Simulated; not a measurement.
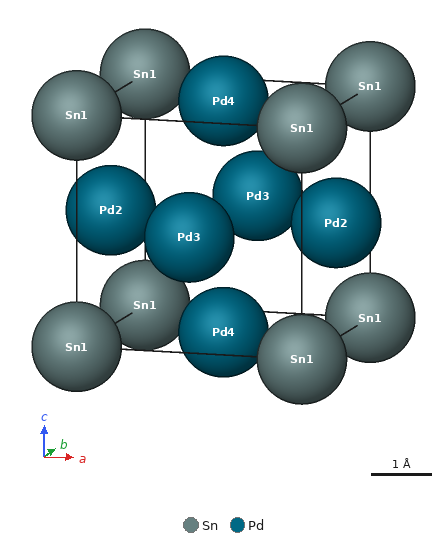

Figure 1. The starting structure (spheres-only view of the cell of the calculation, seen slightly off an axis; atoms are numbered from 1 in the order of the input). An atom can appear more than once, as a periodic image.

**SnPd$_{3}$: geometry relaxation**

SnPd$_{3}$ (Pm-3m, 4 atoms in the cell), computed with DFT PBEsol, scalar-relativistic, plane waves, PAW, no spin polarisation.

The structure was made by swapping elements on the sites of another compound; it need not be a known phase. It belongs to a series of runs on one base structure; here: Pt -> Pd on all its sites, cell and atoms relaxed. Figures and captions count atoms from 1; the log counts them from 0 in places.

## What the program printed
```
Engine: dft, aarch64-unknown-linux-gnu
Pseudopotentials: kind: paw
Pseudopotential: Sn, paw, valence charge 14, recommended cutoff 420 eV (normal), Sn.paw
Pseudopotential: Pd, paw, valence charge 18, recommended cutoff 420 eV (normal), Pd.paw
Functional definition: PBEsol
  exchange = pbesol_x
  correlation = pbesol_c
Crystal: 4 atoms, lattice volume = 62.773 Å³
Basis set: ecut = 420 eV, 1237 PW (Γ), exchange–correlation on 54×54×54 points (8 copies of the dense FFT grid, shifted against one another)
Bands: 41, of which v1, the nominal top of the filled ones, is band 34 counted from 1 (33 counted from 0)
Symmetry: 48 space group operations
Space group: Pm-3m (ITA 221), of the structure as read, at distance tolerance 4.0e-5 Å
k-points: 56 of 1000
Non-local potential: Sn, projectors of the file, l = 0: 2, l = 1: 2, l = 2: 2, l = 3: 2
Non-local potential: Pd, projectors of the file, l = 0: 2, l = 1: 2, l = 2: 2, l = 3: 1
PAW form: soft (Blöchl's): semilocal exchange-correlation on the pseudo side does not see the compensation charge
PAW frozen core: Sn, regenerated for the run's functional, and the local potential with it (the file was generated under x = pbe(κ = 0.804, μ = 0.2195149727645171), c = pbe(β = 0.06672455060314922))
PAW frozen core: Pd, regenerated for the run's functional, and the local potential with it (the file was generated under x = pbe(κ = 0.804, μ = 0.2195149727645171), c = pbe(β = 0.06672455060314922))
PAW one-centre angular grid: Sn, 590 points (default); XC on 64 Gauss nodes
PAW one-centre angular grid: Pd, 590 points (default); XC on 64 Gauss nodes
Initial density: superposition of atomic densities (neutral atoms: chi_scale 0, normalization atom), corrected by the library's trained network
Initial wavefunctions: pseudopotential atomic-orbital guess
Functional: x = pbesol(κ = 0.804, μ = 0.12345679012345678), c = pbesol(β = 0.046)
SCF iter   1: F=—  HF=-26671.911410 eV  |F-HF|=—  |Δ(HF+E_count)|=         —  Δρ=1.08e-2  dr2=6.94e-2  ethr=1.77e-3  ⟨swp⟩=6.5  Hψ=9137  notcnv=0  defer=5
preconditioner: auto → Kerker (q_TF=auto, 2.765 Å⁻¹)  [metal: Δε(μ)=0.037 eV  Ē_g=12.806 eV  σ=0.100 eV  W_gap=0.20  n_scr=26 (ndim 8)  ℏωp=31.1 eV  f_vac=0.000  D(μ)=0.95/eV (n_scr^D=6)]
SCF iter   2: F=—  HF=-26671.897189 eV  |F-HF|=—  |Δ(HF+E_count)|=   1.42e-2  Δρ=4.26e-3  dr2=1.09e-2  ethr=1.02e-4  ⟨swp⟩=2.1  Hψ=3666  notcnv=0  defer=12
SCF iter   3: F=—  HF=-26671.894533 eV  |F-HF|=—  |Δ(HF+E_count)|=   2.66e-3  Δρ=8.15e-4  dr2=2.73e-4  ethr=1.61e-5  ⟨swp⟩=2.0  Hψ=2898  notcnv=0  defer=12
SCF iter   4: F=—  HF=-26671.894479 eV  |F-HF|=—  |Δ(HF+E_count)|=   5.39e-5  Δρ=1.31e-4  dr2=1.09e-5  ethr=4.02e-7  ⟨swp⟩=2.4  Hψ=3525  notcnv=0  defer=12
SCF iter   5: F=—  HF=-26671.894480 eV  |F-HF|=—  |Δ(HF+E_count)|=   7.00e-7  Δρ=2.68e-5  dr2=7.79e-7  ethr=1.61e-8  ⟨swp⟩=2.1  Hψ=2884  notcnv=0  defer=12
SCF iter   6: F=-26671.894480 eV  HF=-26671.894480 eV  |F-HF|=5.88e-8  |Δ(HF+E_count)|=   2.20e-7  Δρ=8.33e-6  dr2=8.69e-8  ethr=1.47e-10  ⟨swp⟩=12.8  Hψ=16025  notcnv=0
SCF 1 converged in 6 iterations: F = -26671.894480 eV  dr2 = 8.69e-8
  greatest PAW one-centre occupation: 0.999 electrons in one spin orbital (limit 2), on the Pd atom at site 1 (counted from 0), in its partial waves of l = 0
relax step   1: F+E_penalty+E_count = -26671.89447952 eV  Δ(F+E_penalty+E_count) = +0.000e0 eV  max|allowed force component| = 4.480e-29 eV/Å  Δτ_max = 0.0000 Å  P = -0.062 GPa  Ω = 62.773 Å³  (6 SCF iters, dr2 threshold 1.00e-7 eV, accepted)
Initial density: handed on by an earlier stage of this run
Initial wavefunctions: pseudopotential atomic-orbital guess (no wavefunctions were taken with the density)
iter 1 solved again at ethr=1.08e-8 eV; its pass at ethr=3.10e-3 eV (dr2=7.35e-6 eV) is discarded
SCF iter   1: F=—  HF=-26671.894477 eV  |F-HF|=—  |Δ(HF+E_count)|=         —  Δρ=8.57e-6  dr2=8.84e-8  ethr=1.08e-8  ⟨swp⟩=4.1  Hψ=15596  notcnv=0
preconditioner: auto → Resta (q_TF=auto, 2.765 Å⁻¹)  ε∞=6.8  [insulator: Δε(μ)=0.171 eV  Ē_g=12.857 eV  σ=0.100 eV  W_gap=0.52  n_scr=26 (ndim 8)  ℏωp=31.1 eV  f_vac=0.000  D(μ)=0.94/eV (n_scr^D=6)  ε∞_Penn≈6.8]
SCF iter   2: F=—  HF=-26671.894480 eV  |F-HF|=—  |Δ(HF+E_count)|=   2.61e-6  Δρ=5.24e-6  dr2=3.49e-8  ethr=1.30e-10  ⟨swp⟩=2.2  Hψ=3522  notcnv=0
SCF iter   3: F=—  HF=-26671.894480 eV  |F-HF|=—  |Δ(HF+E_count)|=   9.30e-9  Δρ=1.16e-6  dr2=8.43e-10  ethr=5.13e-11  ⟨swp⟩=2.1  Hψ=3093  notcnv=0
iter 4 did not close the SCF: its close was put off for the readings that it lacked (scf_convergence_deferred on its scf_iter line)
SCF iter   4: F=-26671.894480 eV  HF=-26671.894480 eV  |F-HF|=0.00e0  |Δ(HF+E_count)|=  1.86e-10  Δρ=4.08e-7  dr2=4.06e-11  ethr=1.24e-12  ⟨swp⟩=2.1  Hψ=3224  notcnv=0
iter 5 did not close the SCF: its close was put off for the readings that it lacked (scf_convergence_deferred on its scf_iter line)
SCF iter   5: F=-26671.894480 eV  HF=-26671.894480 eV  |F-HF|=7.28e-12  |Δ(HF+E_count)|=    0.00e0  Δρ=1.58e-7  dr2=4.66e-12  ethr=1.00e-12  ⟨swp⟩=1.0  Hψ=2296  notcnv=0
SCF iter   6: F=-26671.894480 eV  HF=-26671.894480 eV  |F-HF|=0.00e0  |Δ(HF+E_count)|=    0.00e0  Δρ=4.72e-8  dr2=4.57e-13  ethr=1.00e-12  ⟨swp⟩=4.0  Hψ=8203  notcnv=0
SCF 2 converged in 6 iterations: F = -26671.894480 eV  dr2 = 4.57e-13
  greatest PAW one-centre occupation: 0.999 electrons in one spin orbital (limit 2), on the Pd atom at site 3 (counted from 0), in its partial waves of l = 0
relax step   2: F+E_penalty+E_count = -26671.89447956 eV  Δ(F+E_penalty+E_count) = -3.568e-8 eV  max|allowed force component| = 5.910e-29 eV/Å  Δτ_max = 0.0000 Å  P = -0.062 GPa  Ω = 62.773 Å³  stress off target by 6.20e-2 GPa  SCF on the basis re-selected at this cell (its energy is not comparable with the rows above)  (6 SCF iters)
```

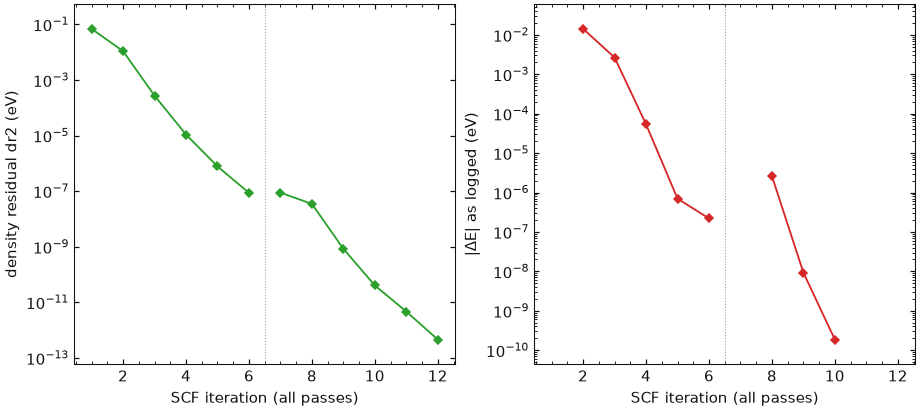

Figure 2. Convergence of the self-consistent field: density residual dr2 and size of the energy change against the SCF iteration. The dotted lines part the SCF passes of the relaxation: geometry steps, rejected trials and re-solves on a re-selected basis. The passes take 6 and 6 iterations.

```
basis re-selected at this cell: Δ(F+E_penalty+E_count) = -3.568e-8 eV, ΔP = -0.000 GPa vs the last step (what re-selecting the basis moved, of the pressure what is left beyond the Pulay correction that the steps carried, after the strain that the cell walked since its last selection, with what the two solves' SCF thresholds leave and, on support functions, any second-order correction that the steps lacked; it is no measure of the basis error at this ecutwfc). This SCF's stress stands 6.20e-2 GPa from its target on what of the cell is left free (relax.cell.stress_tol is 1.00e-1 GPa) and its largest allowed force component is 5.91e-29 eV/Å (relax.f_tol is 1.00e-2 eV/Å): within both
SCF converged after 6 iterations
Free energy (F): -26671.894480 eV
Harris-Foulkes:  -26671.894480 eV  (|F-HF|=0.00e0)
Internal energy: -26671.889780 eV  (E = F + TS)
E sigma→0 (E₀):  -26671.892130 eV
Entropy (-TS):   -0.004700 eV (-1.175 meV/atom)
Fermi energy:    18.947348 eV
--- Per-component energies (eV) ---
  E_band       = -431.342862
  E_kinetic    = 1734.523752
  E_local      = -6043.785688  (includes V_loc(G=0)·N_el)
  E_nonlocal   = 628.992495
  E_hartree    = 2666.931387
  E_xc         = -884.125409
  E_vxc        = -733.252777  (∫ρ·V_xc dr)
  E_paw        = -15124.879621  (= ΣΔE_a)
  E_vpaw       = -1351.684059  (= ΣTr[D̂ρ^β])
  E_aug_tail   = 0.000629  (compensation charges beyond the density's cutoff)
  E_ewald      = -9650.739737
  E_core_change = 1.192412  (= ΣΔE_core)
  E_smearing   = -0.004700  (= −TS)
  E_closure    = 0.000000  (closes the sum)
  Σ components = -26671.894480   (vs F -26671.894480, Δ=0.00e0)
--- Forces (eV/Å), atoms counted from 1 ---
  atom   1  Sn    -0.00000000    -0.00000000     0.00000000
  atom   2  Pd     0.00000000     0.00000000     0.00000000
  atom   3  Pd     0.00000000    -0.00000000    -0.00000000
  atom   4  Pd     0.00000000    -0.00000000    -0.00000000
  max |Σ_I F_I| component: 2.35e-28 eV/Å
--- Stress (GPa, compression-positive) ---
       -0.062025      -0.000000       0.000000
       -0.000000      -0.062025       0.000000
        0.000000       0.000000      -0.062025
  P = ⅓ Tr σ = -0.0620 GPa (-0.620 kbar)
--- Band table (eV; the first three rows and the last of 56) ---
  k-point 0: bands = ["-65.1385", "-65.0967", "-65.0967", "-31.0025", "-31.0025", "-31.0025", "-30.9104", "-30.9104", "-30.9104", "-30.7243", "-30.7243", "-30.7243", "-2.3202", "-2.3202", "-2.3026", "-2.3026", "-2.3026", "8.5381", "13.5339", "14.4848", "14.4848", "14.5209", "14.5209", "14.5209", "16.8490", "16.8490", "16.8490", "17.9629", "17.9629", "18.4754", "18.7315", "18.7315", "18.7315", "18.9394", "18.9394", "18.9394", "23.1349", "26.4759", "26.4759", "28.1021", "28.1021"]
  k-point 1: bands = ["-65.1375", "-65.0976", "-65.0967", "-30.9996", "-30.9996", "-30.9983", "-30.9113", "-30.9113", "-30.9107", "-30.7290", "-30.7264", "-30.7264", "-2.3190", "-2.3161", "-2.3024", "-2.3016", "-2.3016", "8.6375", "13.6015", "14.4126", "14.5427", "14.5427", "14.5451", "14.5631", "16.6905", "16.6905", "16.8096", "17.7779", "17.9598", "18.3839", "18.3839", "18.4025", "18.4030", "18.9396", "19.4986", "19.4986", "23.4478", "26.4666", "26.5154", "28.0805", "28.0805"]
  k-point 2: bands = ["-65.1349", "-65.1002", "-65.0966", "-30.9916", "-30.9916", "-30.9868", "-30.9140", "-30.9140", "-30.9113", "-30.7422", "-30.7319", "-30.7319", "-2.3159", "-2.3054", "-2.3018", "-2.2989", "-2.2989", "8.9277", "13.7646", "14.1718", "14.5949", "14.5949", "14.6125", "14.7883", "16.3968", "16.3968", "16.7027", "17.1858", "17.9350", "17.9680", "17.9895", "17.9895", "18.2078", "18.9402", "20.3837", "20.3837", "23.6861", "26.4408", "26.8415", "27.6947", "27.6947"]
  k-point 55: bands = ["-65.1104", "-65.1104", "-65.1104", "-31.0270", "-31.0270", "-31.0270", "-30.9748", "-30.8319", "-30.8319", "-30.8319", "-30.6886", "-30.6886", "-2.3170", "-2.3170", "-2.3170", "-2.2597", "-2.2597", "10.4627", "14.3427", "14.3427", "14.3427", "15.8467", "15.8467", "15.8467", "16.3872", "16.3872", "16.3872", "17.0025", "17.0025", "17.0025", "17.2303", "17.2303", "18.5896", "18.5896", "18.5896", "19.5411", "19.9046", "23.8328", "23.8328", "23.8328", "32.7316"]
--- Relaxed structure (1 steps of the walk, 1 accepted, 1 SCFs on fresh bases) ---
  F+E_penalty+E_count = -26671.89447956 eV   max|allowed force component| = 5.910e-29 eV/Å   (the final SCF, on the basis selected at the relaxed cell)
  cell:  # Å, volume = 62.7726 Å³
    - [3.9742645026, 0.0, 0.0]
    - [0.0, 3.9742645026, 0.0]
    - [0.0, 0.0, 3.9742645026]
  atoms:
    - { symbol: Sn, position: [0.0, 0.0, 0.0] }
    - { symbol: Pd, position: [0.0, 0.5, 0.5] }
    - { symbol: Pd, position: [0.5, 0.0, 0.5] }
    - { symbol: Pd, position: [0.5, 0.5, 0.0] }
```

## Trajectory as extended XYZ (Å, eV, eV/Å), 2 frames, from step=1 to step=2
```
4
Lattice="3.9743 0.0000 0.0000 0.0000 3.9743 0.0000 0.0000 0.0000 3.9743" Properties=species:S:1:pos:R:3:forces:R:3 step=1 energy=-26671.89448 pressure_GPa=-0.06
Sn    0.0000    0.0000    0.0000    0.0000   0.0000   0.0000
Pd    0.0000    1.9871    1.9871    0.0000   0.0000   0.0000
Pd    1.9871    0.0000    1.9871    0.0000   0.0000   0.0000
Pd    1.9871    1.9871    0.0000    0.0000   0.0000   0.0000
4
Lattice="3.9743 0.0000 0.0000 0.0000 3.9743 0.0000 0.0000 0.0000 3.9743" Properties=species:S:1:pos:R:3:forces:R:3 step=2 energy=-26671.89448 pressure_GPa=-0.06
Sn    0.0000    0.0000    0.0000    0.0000   0.0000   0.0000
Pd    0.0000    1.9871    1.9871    0.0000   0.0000   0.0000
Pd    1.9871    0.0000    1.9871    0.0000   0.0000   0.0000
Pd    1.9871    1.9871    0.0000    0.0000   0.0000   0.0000
```

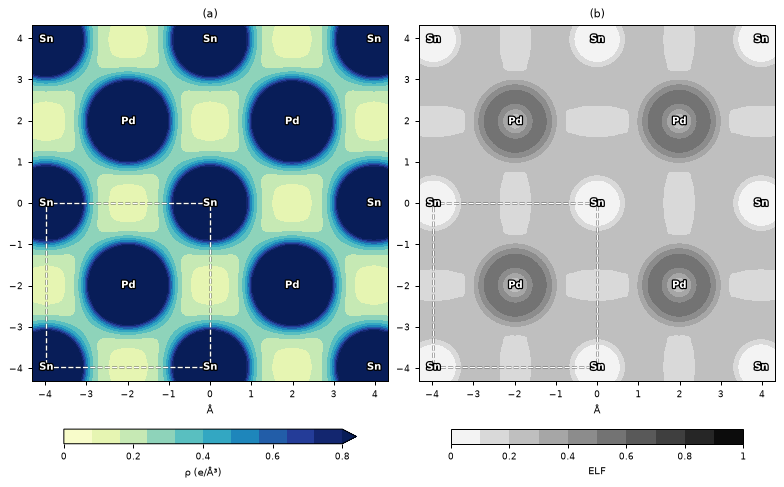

Figure 3. (a) valence electron density; (b) ELF on the (001) plane of the conventional cell. The section cuts through Sn and Pd sites. Sn–Pd (2.81 Å): ρ at the midpoint is about 0.29 e/Å³; the ELF is about 0.25 at the midpoint (no localised pair between them). Away from the nuclei the density in this plane falls to 0.12 e/Å³ at its lowest. The strong features right at Pd lie inside the PAW spheres (semicore, d or f shells) and say nothing about bonding. In a PAW calculation such maps are meaningful between the atoms, not at the nuclei.

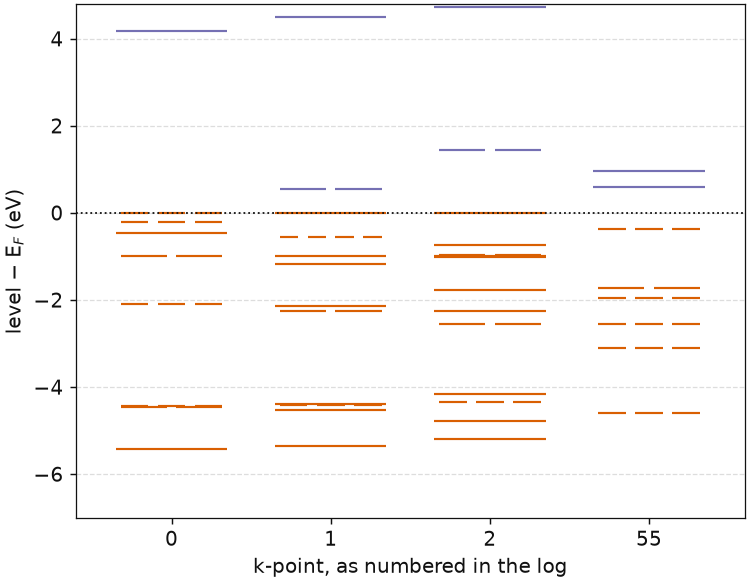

Figure 4. Kohn–Sham levels near the Fermi level (dotted) at the few k-points that the log prints; levels within 0.02 eV of each other stand side by side. The system is metallic on the full mesh.

This output came from the following input.

## Input
```yaml
crystal:
  lattice:
    - [3.9742645026, 0.0, 0.0]
    - [0.0, 3.9742645026, 0.0]
    - [0.0, 0.0, 3.9742645026]
  atoms:
    - { symbol: Sn, position: [0.0, 0.0, 0.0] }
    - { symbol: Pd, position: [0.0, 0.5, 0.5] }
    - { symbol: Pd, position: [0.5, 0.0, 0.5] }
    - { symbol: Pd, position: [0.5, 0.5, 0.0] }
basis:
  ecutwfc: 420
kpoints:
  mp_grid: { grid: [10, 10, 10] }
hamiltonian:
  xc: pbesol
scf:
  occupations: { method: gaussian, width: 0.1 }
output:
  forces: true
  stress: true
  eigenvalues: true
  write_density: true
  write_potential: true
  elf: true
  volumetric_format: npy
relax:
  adjacent_minimum: "off"
  f_tol: 0.01
  max_steps: 60
  cell: { stress_tol: 0.1 }
```

Launch command:
```bash
dft run input.yaml --threads 1 --pin off --max-ram 2560MiB --backend cpu --events-out ev --progress --plain --runs-dir out
```

## Key numbers

```csv
quantity,value
outcome,converged
space group (tolerance 0.01 Å),Pm-3m (221)
electrons treated,68
free energy,−26671.8945 eV
Fermi energy,18.947 eV
gap on the k-point mesh,none (metallic)
pressure,−0.06 GPa
final volume,62.77 Å³
largest force (length of the vector) at the end,under 0.001 eV/Å
final cell,"a = 3.974 Å, b = 3.974 Å, c = 3.974 Å, α = 90.00°, β = 90.00°, γ = 90.00°"
hardware,"1 thread of Arm Neoverse V1, 24 GiB of memory available, shared host"
wall time,21 s
peak memory,0.4 GiB
```
